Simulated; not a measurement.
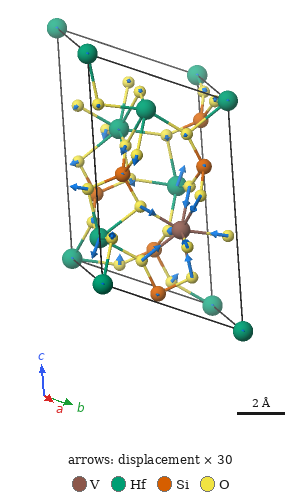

This is a relaxation of a defect cell of composition Hf5VSi6O24 (cell charge +1). The starting structure is drawn; blue arrows show the displacements, magnified 30 times.

The picture is a ball-and-stick view of the cell of the calculation, seen slightly off an axis.

Theory: DFT PBEsol, scalar-relativistic, plane waves, PAW. Set-up: plane-wave cutoff 420 eV; k-point mesh 2 × 2 × 2; occupations gaussian; smearing width 0.02 eV; collinear spin; atoms relaxed in a fixed cell; force threshold 0.03 eV/Å; at most 40 steps.

Describe the change and its energy.

Answer. The energy falls by 0.169 eV per cell of the calculation in 4 geometry steps. The largest force component goes from 1.4 to 0.012 eV/Å. The largest moves, 0.036 Å, are those of O atoms. Largest moves by element: O 0.036 Å, Hf 0.032 Å, Si 0.004 Å. V stays in place. The lattice vectors keep their values. Near-neighbour distances that change, for instance: Hf–O 2.228 → 2.266 Å, Hf–O 2.282 → 2.246 Å, O–V 2.151 → 2.115 Å, O–V 2.097 → 2.069 Å. Bond angles that change, for instance: Hf–O–Si 145.7° → 142.6°, O–Si–O 92.4° → 89.8°. The program noted that the starting moments weren't kept.

Limits of the set-up: the periodic images lie only 6.6 Å apart, so the values are limited by the cell's size; the cell is charged, on a uniform background, and energies carry no finite-size correction.

Time and hardware: the PBEsol relaxation behind this (36 atoms in its input) took 23 s on 8 threads of AMD EPYC 9B14 (Zen 4), with a peak memory of 2.5 GiB. The command was `dft run input.yaml --threads 8 --pin off --max-ram 16384MiB --backend cpu --events-out ev --progress --plain --runs-dir out`. The host was shared, and the program was a development build.
